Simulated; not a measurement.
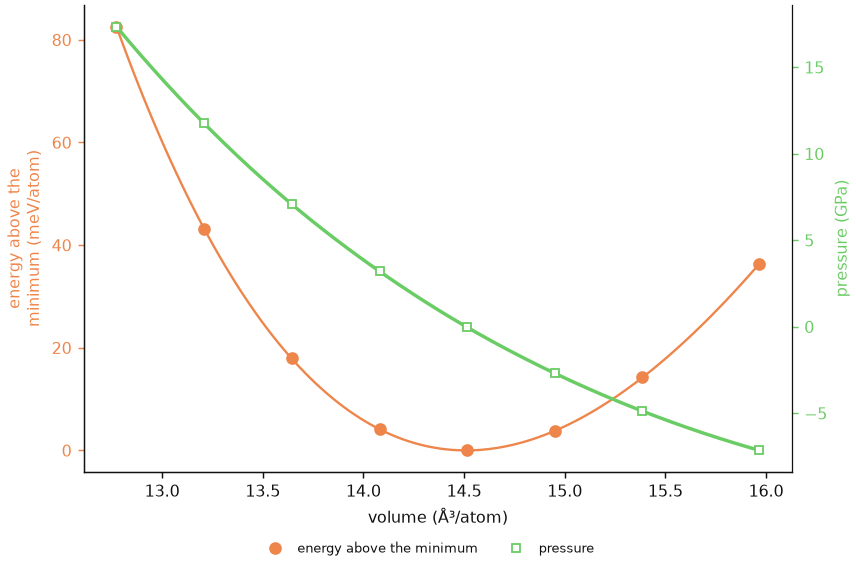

Caption: Energy above the minimum and pressure against volume for BaCu₁₃, space group Fm-3c (No. 226).

A third-order Birch–Murnaghan fit gives V0 = 14.51 Å³/atom, B0 = 97.4 GPa and B′ = 5.3. The energy above the minimum is 82.5 meV/atom at volume 12.773 Å³/atom and 36.3 meV/atom at 15.967 Å³/atom; the lowest computed point is at volume 14.515 Å³/atom (0.0 meV/atom), and no other minimum shows. The pressure falls from 17.35 GPa at volume 12.773 Å³/atom to −7.15 GPa at 15.967 Å³/atom, and changes sign near 14.51 Å³/atom. The solid is metallic at every point.

Calculation: third-order Birch-Murnaghan fit to density functional energies at scaled volumes of the given relaxed cell, shape and atoms relaxed at each volume (as far as symmetry leaves them free); energies count from the fitted minimum; plane waves with PAW datasets, Γ-centred k mesh. Level: PBE, no spin polarisation.

- wave cutoff: 420 eV
- k mesh: 6×6×6
- occupations: Gaussian
- smearing width: 0.1 eV

Cell as given: a = 8.314 Å, b = 8.314 Å, c = 8.314 Å, α = 60.00°, β = 60.00°, γ = 60.00°; 28 atoms.

Wall times with 28 atoms in the input, where recorded: PBE relaxation (7 runs), 3 to 4.2 min each; PBE cell relaxation, 6.5 min. They ran on 4 threads of Arm Neoverse V1. This isn't a like-for-like benchmark. The hosts were shared, and the program was a development build.
